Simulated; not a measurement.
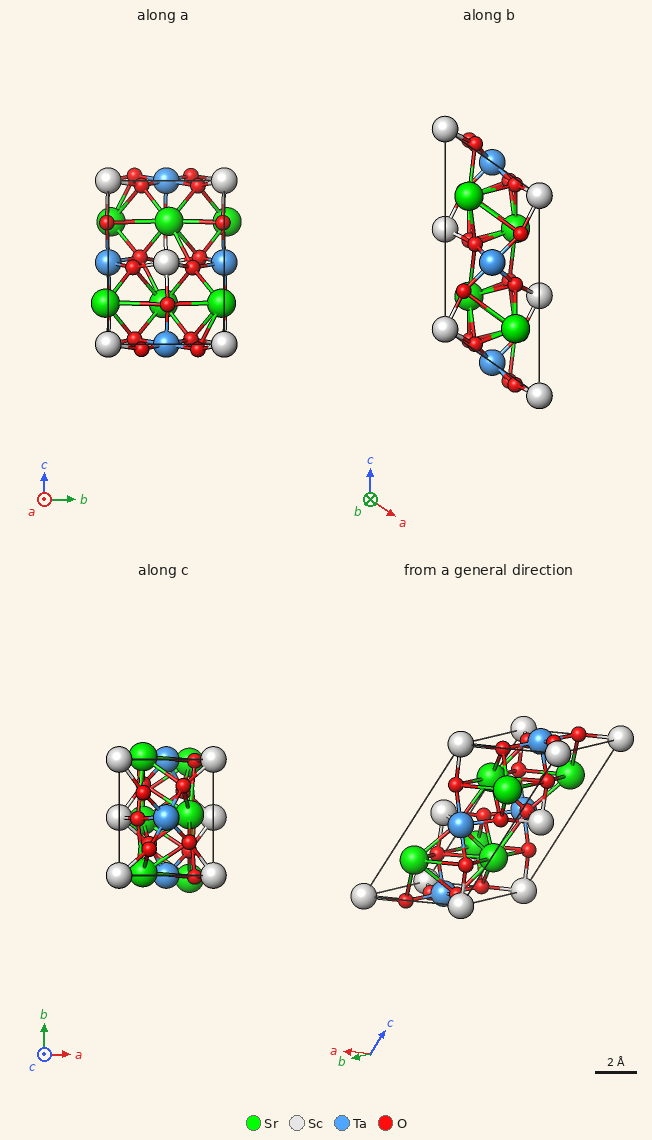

Drawn in the ball-and-stick manner and seen along the a axis, along the b axis, along the c axis and from a general direction. The box is the conventional unit cell; atoms on or close to its faces, edges and corners are drawn wherever they repeat.

Edges and angles: a = 5.73 Å, b = 5.76 Å, c = 9.94 Å, α = 90.00°, β = 125.20°, γ = 90.00°.

Treated as bonds: O–Sc up to 2.67 Å, O–Sr up to 3.25 Å, O–Ta up to 2.53 Å (cut-off distances).

> Count the atoms and give the formula.

Sr₂ScTaO₆. The cell holds 4 Sr, 2 Sc, 2 Ta, 12 O, counting shared atoms by their share.

> Determine the space group.

P2_1/c (No. 14).

The cell started as a structure listed in the Materials Project. Earlier steps of the study may have refined or changed the cell and positions. An electronic-structure calculation with the program was run on it.

At this level of theory the cell isn't at rest (stretched, at -4 GPa), so its distances can differ from those at equilibrium, the more so the softer the solid.

The run behind this (20 atoms in its input) took 2.1 min (wall time) on one thread of Arm Neoverse V2. The command was `dft run input.yaml --threads 1 --pin off --max-ram 2560MiB --backend cpu --events-out ev --progress --plain --runs-dir out`. The host was shared with other jobs. The program was a development build.
